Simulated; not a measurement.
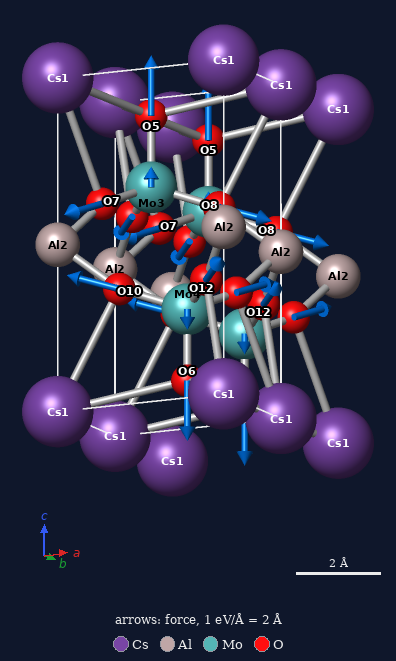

Starting geometry of crystalline CsAlMo$_{2}$O$_{8}$ (set up in P-3m1) with the computed forces as blue arrows. The picture is a ball-and-stick view of the cell of the calculation, repeated 1 × 2 × 1 with one cell outlined, seen from a free direction.

Computed with an electronic-structure code, DFT, PBE, plane-wave PAW, default files, scalar-relativistic. Set-up: plane-wave cutoff 420 eV; k-point mesh 5 × 5 × 3; occupations fermi dirac; smearing width 0.02 eV; no spin polarisation; atoms relaxed in a fixed cell; force threshold 0.02 eV/Å; at most 60 steps.

### Is this structure relaxed? If not, where do the atoms go?

It isn't relaxed: the largest force vector, on O atoms, is 0.73 eV/Å. The final displacements follow the starting forces only in part (cosine between the two patterns 0.50). After 3 geometry steps the energy has fallen by 4.9 meV per atom. Largest force component: 0.73 eV/Å at the start, 0.00038 eV/Å at the end. The largest moves, 0.060 Å, are those of O atoms. Largest moves by element: O 0.060 Å, Mo 0.046 Å. Cs and Al stay in place. The cell stays as it was. Among the contacts that change: Cs–O 3.286 → 3.265 Å, Mo–O 1.763 → 1.779 Å, Mo–O 1.721 → 1.736 Å, Al–O 1.883 → 1.889 Å. The space group stays P-3m1 (No. 164).

The run behind this (12 atoms in its input) took 27 s of wall time on one thread of Arm Neoverse V2. Launch command: `dft run input.yaml --threads 1 --pin off --max-ram 2560MiB --backend cpu --events-out ev --progress --plain --runs-dir out`. The host was shared with other jobs. The program was a development build.
